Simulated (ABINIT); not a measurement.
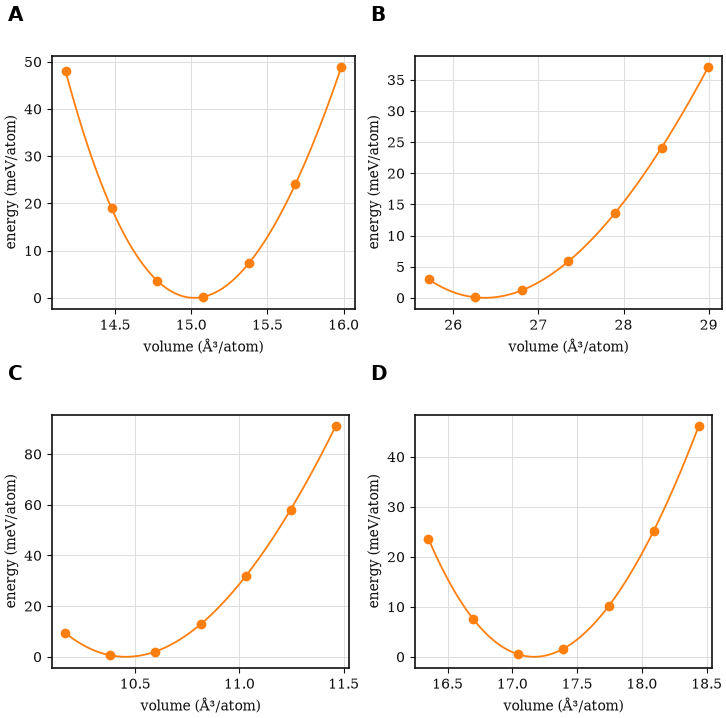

Each panel shows the energy against volume for one of these solids: NbAs, I4_1md (No. 109); Pt, Fm-3m (No. 225); Sn, I4/mmm (No. 139); TaN, Fm-3m (No. 225).

Method: plane-wave DFT, no spin polarisation; energies at scaled volumes of the given cell, shape and fractions fixed, counted from the fit's minimum, third-order Birch-Murnaghan fit (ABINIT 10.8.3). Level: PBEsol.

Which panel belongs to which solid?

A is Pt (energy from 0.22 meV/atom to 48.87 meV/atom, V0 15.02 Å³/atom, B0 287 GPa); B is Sn (energy from 0.07 meV/atom to 37.04 meV/atom, V0 26.37 Å³/atom, B0 55 GPa); C is TaN (energy from 0.60 meV/atom to 91.04 meV/atom, V0 10.46 Å³/atom, B0 355 GPa); D is NbAs (energy from 0.47 meV/atom to 46.15 meV/atom, V0 17.17 Å³/atom, B0 179 GPa).

For NbAs, limits of the calculation: pressures at fixed basis lie under the slope of the energies; the atomic fractions, and in a volume scan the shape, are frozen while scaling, which makes layered, chain and framework solids too stiff.

For Pt, limits of the calculation: pressures at fixed basis lie under the slope of the energies; spin-orbit coupling left out, heavy elements.

For Sn, limits of the calculation: pressures at fixed basis lie under the slope of the energies; the atomic fractions, and in a volume scan the shape, are frozen while scaling, which makes layered, chain and framework solids too stiff.

For TaN, limits of the calculation: pressures at fixed basis lie under the slope of the energies.

Run times: 4 timed runs behind this (PBEsol equation of state) took 2.5 to 46 min of wall time each, on one thread of Arm Neoverse V2 or Intel Xeon 6975P-C (Granite Rapids). Launch command: `abinit run.abi > log 2>&1`. The hosts were shared with other jobs.
